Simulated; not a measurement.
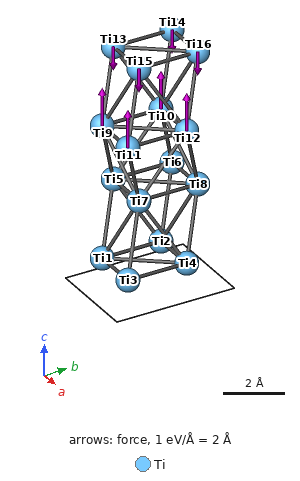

Starting geometry of a slab of composition Ti (cut from the P6_3/mmc phase) with the computed forces as purple arrows. The picture is a ball-and-stick view of the cell of the calculation, outlined in the plane, without the vacuum, seen from a free direction.

Case: clean slab, lower planes held. The slab is the (0 0 1) face of Ti. 8 atoms are held fixed.

Computed with an electronic-structure code, DFT PBE+D3(BJ), scalar-relativistic, plane waves, PAW.

Input file:
```yaml
crystal:
  lattice:
    - [5.772929951, 0.0, 0.0]
    - [-2.8864649755, 4.9995039918, 0.0]
    - [0.0, 0.0, 22.861123473]
  atoms:
    - { symbol: Ti, position: [0.3333333333, 0.1666666667, 0.3499390574] }
    - { symbol: Ti, position: [0.3333333333, 0.6666666667, 0.3499390574] }
    - { symbol: Ti, position: [0.8333333333, 0.1666666667, 0.3499390574] }
    - { symbol: Ti, position: [0.8333333333, 0.6666666667, 0.3499390574] }
    - { symbol: Ti, position: [0.1666666667, 0.3333333333, 0.4499796858] }
    - { symbol: Ti, position: [0.1666666667, 0.8333333333, 0.4499796858] }
    - { symbol: Ti, position: [0.6666666667, 0.3333333333, 0.4499796858] }
    - { symbol: Ti, position: [0.6666666667, 0.8333333333, 0.4499796858] }
    - { symbol: Ti, position: [0.3333333333, 0.1666666667, 0.5500203142] }
    - { symbol: Ti, position: [0.3333333333, 0.6666666667, 0.5500203142] }
    - { symbol: Ti, position: [0.8333333333, 0.1666666667, 0.5500203142] }
    - { symbol: Ti, position: [0.8333333333, 0.6666666667, 0.5500203142] }
    - { symbol: Ti, position: [0.1666666667, 0.3333333333, 0.6500609426] }
    - { symbol: Ti, position: [0.1666666667, 0.8333333333, 0.6500609426] }
    - { symbol: Ti, position: [0.6666666667, 0.3333333333, 0.6500609426] }
    - { symbol: Ti, position: [0.6666666667, 0.8333333333, 0.6500609426] }
basis:
  ecutwfc: 420
kpoints:
  mp_grid: { grid: [4, 4, 1] }
hamiltonian:
  xc: pbe
  dispersion: d3bj
scf:
  occupations: { method: gaussian, width: 0.1 }
output:
  forces: true
  eigenvalues: true
  write_density: true
  write_potential: true
  elf: true
  volumetric_format: npy
relax:
  adjacent_minimum: "off"
  f_tol: 0.03
  max_steps: 70
  constraints: [{ sites: [0, 1, 2, 3, 4, 5, 6, 7] }]
efield:
  axis: 3
  dipole_correction: true
  ramp_width: 0.04
```

Run as
```bash
dft run input.yaml --threads 4 --pin off --max-ram 10240MiB --backend cpu --events-out ev --progress --plain --runs-dir out
```

What follows when this structure is relaxed?

Answer. It isn't relaxed: the largest force vector, on Ti atoms, is 0.66 eV/Å. The atoms end up moving mostly along the starting forces (cosine between the two patterns 0.97). After 3 geometry steps the energy has fallen by 0.142 eV per cell of the calculation. Largest force component left free by the constraints: 0.66 eV/Å at the start, 0.0043 eV/Å at the end. The largest moves, 0.085 Å, are those of Ti9, Ti10, Ti11 and Ti12. Ti9 goes along the normal (+c). The cell doesn't change. Near-neighbour distances that change, for instance: Ti10–Ti13 2.830 → 2.740 Å, Ti5–Ti10 2.830 → 2.899 Å. The run took 21 s on 4 threads of Intel(R) Xeon(R) 6975P-C (Granite Rapids) (shared host), peak memory 1.5 GiB.
